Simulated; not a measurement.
CoO: several calculations on one system

**1. Relaxation**

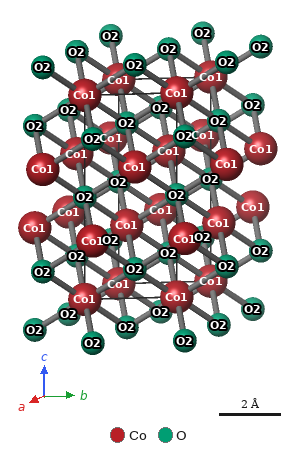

This is the input geometry for a relaxation of a crystal of CoO (set up in R-3m). Style: ball-and-stick. Shown: the conventional cell (3 times the calculation's cell), slightly off an axis. Lengths and directions refer to the drawn axes.

Case: volume × 0.97, shape and atoms relaxed.

Method: DFT PBE, scalar-relativistic, plane waves, PAW.

Input file:
```yaml
crystal:
  lattice:
    - [1.5297327681, 0.8831916255, 2.2752750189]
    - [-1.5297327681, 0.8831916255, 2.2752750189]
    - [0.0, -1.7663832509, 2.2752750189]
  atoms:
    - { symbol: Co, position: [0.0, 0.0, 0.0], spin: 2.7 }
    - { symbol: O, position: [0.5, 0.5, 0.5], spin: 0.34 }
basis:
  ecutwfc: 420
kpoints:
  mp_grid: { grid: [18, 18, 18] }
hamiltonian:
  xc: pbe
scf:
  occupations: { method: gaussian, width: 0.1 }
output:
  forces: true
  stress: true
  eigenvalues: true
  populations: true
magnetization:
  spin_polarized: true
relax:
  adjacent_minimum: "off"
  f_tol: 0.01
  max_steps: 30
  cell: { stress_tol: 0.1, fix: [volume] }
```

Run as
```bash
dft run input.yaml --threads 1 --pin off --max-ram 2560MiB --backend cpu --events-out ev --progress --plain --runs-dir out
```

### Where does the relaxation end?

The atoms keep their places relative to the cell (all moves are under 0.005 Å). The drawn cell changes at constant volume: a = b 3.059 → 3.075 Å (+0.5 %), c 6.826 → 6.756 Å (−1.0 %). The space group stays R-3m (No. 166). After 2 accepted moves (3 points after the start) the energy has fallen by 0.4 meV per atom. All forces vanish by symmetry, so only the cell relaxes. The pressure goes from 5.31 to 4.95 GPa. The SCF was repeated once at an unchanged geometry on a basis and grid sized afresh for the cell, which shifted the energy by less than 0.05 meV per atom at most. The run took 100 s on 1 thread of Intel(R) Xeon(R) Platinum 8488C (Sapphire Rapids) (shared host), peak memory 0.68 GiB.

Step by step:

```
step  E − E(0), meV/atom  pressure, GPa                      note
   0                0.00           5.31                          
   1               -0.18           5.20                          
   2               -0.32           4.94                          
   3               -0.37           4.95  same geometry, new basis
```

The end point in the same view:

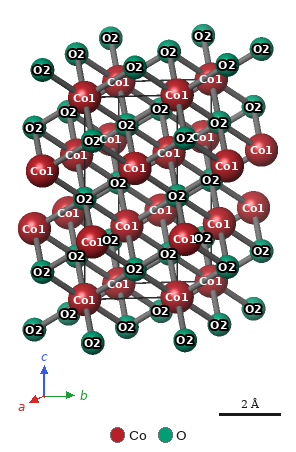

**2. Relaxation**

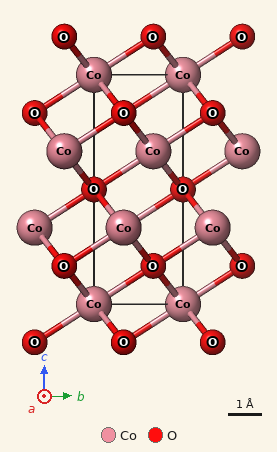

Crystalline CoO (set up in R-3m), before the relaxation. Style: ball-and-stick. Shown: the conventional cell (3 times the calculation's cell), along the a axis. Lengths and directions refer to the drawn axes.

Case: volume × 1.03, shape and atoms relaxed.

These are results of DFT PBE, scalar-relativistic, plane waves, PAW, not measurements.

Input file:
```yaml
crystal:
  lattice:
    - [1.5606447888, 0.9010386889, 2.3212525582]
    - [-1.5606447888, 0.9010386889, 2.3212525582]
    - [0.0, -1.8020773779, 2.3212525582]
  atoms:
    - { symbol: Co, position: [0.0, 0.0, 0.0], spin: 2.7 }
    - { symbol: O, position: [0.5, 0.5, 0.5], spin: 0.34 }
basis:
  ecutwfc: 420
kpoints:
  mp_grid: { grid: [18, 18, 18] }
hamiltonian:
  xc: pbe
scf:
  occupations: { method: gaussian, width: 0.1 }
output:
  forces: true
  stress: true
  eigenvalues: true
  populations: true
magnetization:
  spin_polarized: true
relax:
  adjacent_minimum: "off"
  f_tol: 0.01
  max_steps: 30
  cell: { stress_tol: 0.1, fix: [volume] }
```

Run as
```bash
dft run input.yaml --threads 1 --pin off --max-ram 2560MiB --backend cpu --events-out ev --progress --plain --runs-dir out
```

Predict the outcome.

Answer. The energy falls by 0.3 meV per atom in 3 accepted moves (5 points after the start). All forces vanish by symmetry, so only the cell relaxes. Pressure: −4.74 GPa at the start and −4.41 GPa at the end. The SCF was repeated twice at an unchanged geometry on a basis and grid sized afresh for the cell, which shifted the energy by less than 0.05 meV per atom at most. No atom moves by more than 0.005 Å relative to the cell. The drawn cell changes at constant volume: a = b 3.121 → 3.105 Å (−0.5 %), c 6.964 → 7.038 Å (+1.1 %). The space group stays R-3m (No. 166). The run took 2.4 min on 1 thread of Intel(R) Xeon(R) Platinum 8488C (Sapphire Rapids), on a shared host, peak memory 0.69 GiB.

After the run, drawn alike:

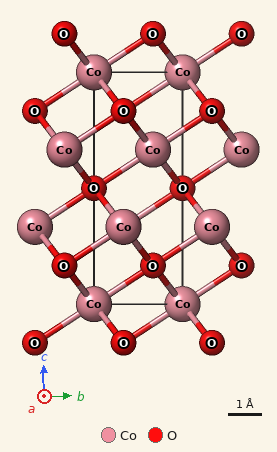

**3. A change**

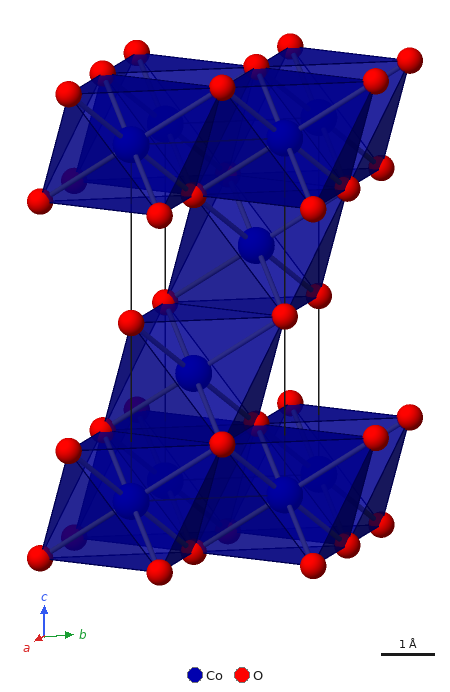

This is a crystal of CoO (set up in R-3m). Style: polyhedral. Shown: the conventional cell (3 times the calculation's cell), slightly off an axis. Lengths and directions refer to the drawn axes.

Computed with DFT PBE, scalar-relativistic, plane waves, PAW. (plane-wave cutoff 420 eV; k-point mesh 18 × 18 × 18; occupations gaussian; smearing width 0.1 eV; collinear spin)

Change: The volume is changed by −9.0 %. The cell's shape and the atoms are relaxed at that volume.

What does the calculation give for the changed structure?

Answer. Energy change: +41.6 meV per atom. Pressure: 0.0 GPa before, 16.8 GPa after. The absolute magnetisation per cell goes from 2.90 to 2.54 μB (net moment 2.88 and 2.53 μB). The volume changes by −9.0 %, with a = b 3.091 → 3.041 Å (−1.6 %), c 6.895 → 6.483 Å (−6.0 %). The atoms keep their places relative to the cell (all moves are under 0.005 Å). Among the bonded contacts that change: Co–O 2.122 → 2.061 Å. The space group stays R-3m (No. 166).

Drawn alike, the variant:

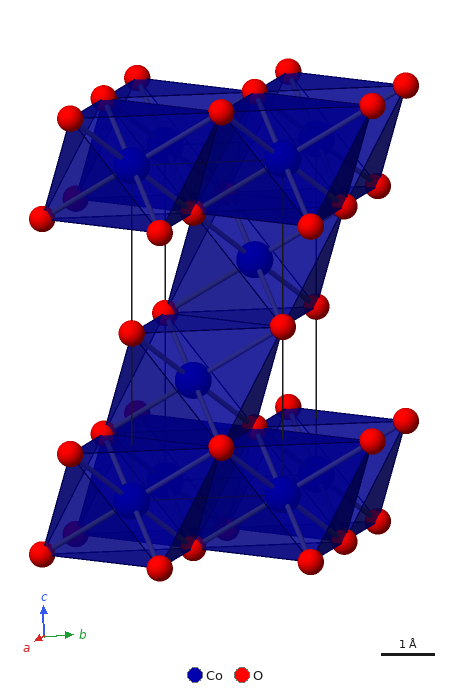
